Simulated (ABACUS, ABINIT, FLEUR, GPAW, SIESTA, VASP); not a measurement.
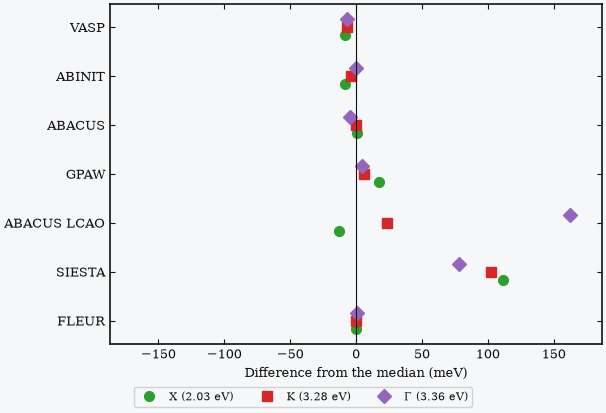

Lowest conduction level at each named k point, counted from the valence-band top at Γ, for rocksalt CaSe, space group Fm-3m (No. 225), 2 atoms in the primitive cell; cubic a = 5.912 Å. Seven runs by six programs used PBE (no spin polarisation, no spin-orbit coupling) on the same cell and 8×8×8 k mesh. The plot shows each result less the median of the plane-wave and all-electron runs, which the legend gives.

How well do the programs agree?

The plane-wave and all-electron programs (GPAW, ABINIT, VASP, ABACUS and FLEUR) agree within 26 meV at these points; their potentials differ as well, also in the shells treated as valence. ABACUS LCAO departs by up to +162 meV (at Γ) and SIESTA departs by up to +111 meV (at X). At a point that isn't plotted the departure is larger: +616 meV for ABACUS LCAO at L.

| program | kind | valence electrons | X (eV) | K (eV) | Γ (eV) |
| --- | --- | --- | --- | --- | --- |
| FLEUR | all-electron | – | 2.028 | 3.279 | 3.358 |
| SIESTA | local basis | 26 | 2.140 | 3.382 | 3.436 |
| ABACUS LCAO | local basis | 26 | 2.015 | 3.303 | 3.520 |
| GPAW | plane waves | 16 | 2.046 | 3.286 | 3.363 |
| ABACUS | plane waves | 26 | 2.029 | 3.279 | 3.353 |
| ABINIT | plane waves | 16 | 2.020 | 3.276 | 3.358 |
| VASP | plane waves | 16 | 2.020 | 3.273 | 3.351 |

Settings. all-electron, Fermi-Dirac smearing of 0.05 eV (FLEUR MaX-R8.1 (later development tree)). PseudoDojo 0.4 standard (PBE files), Fermi-Dirac smearing of 0.05 eV (SIESTA 5.4.2). PseudoDojo NC SR 0.4.1 PBE standard, DZP LCAO (the cutoffs set its grid) basis, Fermi-Dirac smearing of 0.05 eV (ABACUS 3.10.1). GPAW PAW data sets (gpaw-data 1.2.1), 600 eV cutoff, Fermi-Dirac smearing of 0.05 eV (GPAW). PseudoDojo NC SR 0.4.1 PBE standard, 1184 eV cutoff, Fermi-Dirac smearing of 0.05 eV (ABACUS 3.10.1). JTH PAW PBE v2.0, 517 eV cutoff, Fermi-Dirac smearing of 0.05 eV (ABINIT 10.8.3 (patched build)). VASP PAW PBE potentials, release 64 (Se, Ca_sv), 520 eV cutoff, Fermi-Dirac smearing of 0.05 eV (VASP 6.6.1).

Spin-orbit coupling is left out, which matters for Se. LDA, GGA and most meta-GGA functionals understate gaps. ABACUS LCAO and SIESTA: the basis of atomic orbitals isn't converged, which shifts gaps and empty levels. ABACUS LCAO: the atomic orbitals were generated for these runs and aren't a published set.

Wall times with 2 atoms in the input: PBE single point in GPAW, 17 s on one thread. The hosts were shared, so the times are rough.
